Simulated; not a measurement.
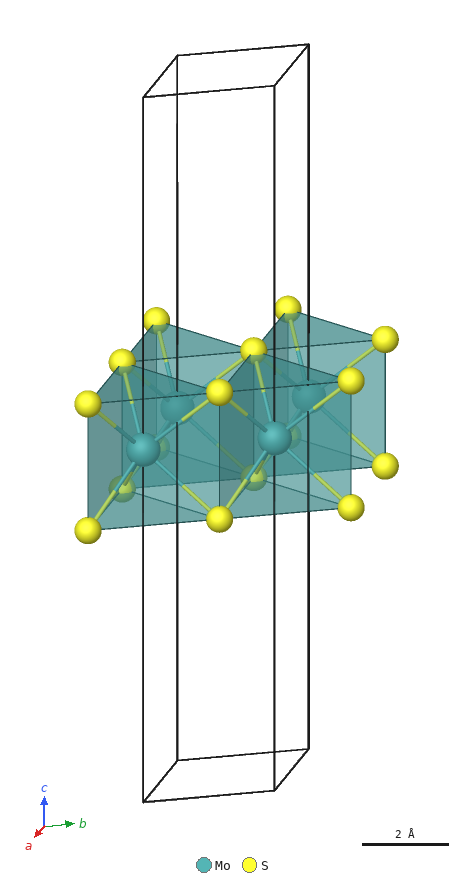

Shown here is a polyhedral view of the crystal, taken slightly off an axis. Lines trace the edges of the simulation cell. A few atoms beyond the faces are included.

The material is MoS₂. With Z = 1, the cell contains 1 Mo, 2 S. The polyhedra are MoS6 trigonal prisms; they share edges. The Mo atoms are each bonded to six S in a trigonal prismatic arrangement at about 2.4 Å. S is linked to three Mo in a trigonal pyramidal arrangement at about 2.4 Å. Some metal-metal contacts may not be counted. The contacts within bonding distance build MoS2 layers parallel to (001).

Its origin is a structure listed in the Materials Project. The atoms were relaxed in a fixed cell with DFT PBE+D3(BJ), scalar-relativistic, plane waves, PAW.

Run time: the PBE+D3(BJ) relaxation behind this (3 atoms in its input) took 29 s of wall time on one thread of Intel Xeon Platinum 8259CL (Skylake/Cascade Lake), with a peak memory of 0.48 GiB. The host was shared, and the program was a development build.
